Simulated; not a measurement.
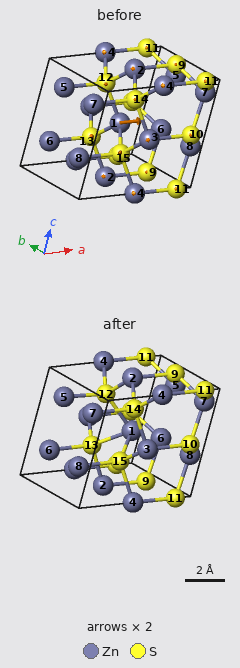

The structure of a defect cell of composition Zn$_{8}$S$_{7}$ before (top) and after (bottom) a relaxation, at one scale. The orange arrows give the displacements, 2 times their true length.

A ball-and-stick model of the cell of the calculation (origin shifted), seen slightly off an axis.

Case: S vacancy (site b), charge +0, atoms relaxed at the host's cell.

These are results of DFT PBE, scalar-relativistic, plane waves, PAW, not measurements. Set-up: plane-wave cutoff 420 eV; k-point mesh 2 × 2 × 2; occupations gaussian; smearing width 0.01 eV; no spin polarisation; atoms relaxed in a fixed cell; force threshold 0.025 eV/Å; at most 45 steps.

What changed between the two?

Answer. Zn1 moves most: 0.68 Å along +a. Largest moves by element: Zn 0.68 Å, S 0.10 Å. The cell doesn't change. Near-neighbour distances that change, for instance: Zn1–S12 2.356 → 2.582 Å, Zn2–S9 2.361 → 2.408 Å, Zn5–S11 2.356 → 2.382 Å, Zn2–S14 2.356 → 2.372 Å. Among the angles between lasting bonds that change: S12–Zn1–S13 109.3° → 90.6°, Zn1–S13–Zn6 109.6° → 126.6°, S12–Zn2–S13 109.3° → 116.8°. After 7 accepted moves (8 points after the start) the energy has fallen by 0.276 eV per cell of the calculation. Largest force component: 0.49 eV/Å at the start, 0.013 eV/Å at the end. The line search rejected the trial step at point 7 of the run, counted from 0.

Limits of the set-up: the periodic images lie only 6.3 Å apart, so the values are limited by the cell's size.

Run time: the PBE relaxation behind this (15 atoms in its input) took 17 s (wall time) on 4 threads of Arm Neoverse V2, with a peak memory of 0.83 GiB. The command was `dft run input.yaml --threads 4 --pin off --max-ram 10240MiB --backend cpu --events-out ev --progress --plain --runs-dir out`. The machine was shared, and the program was a development build.
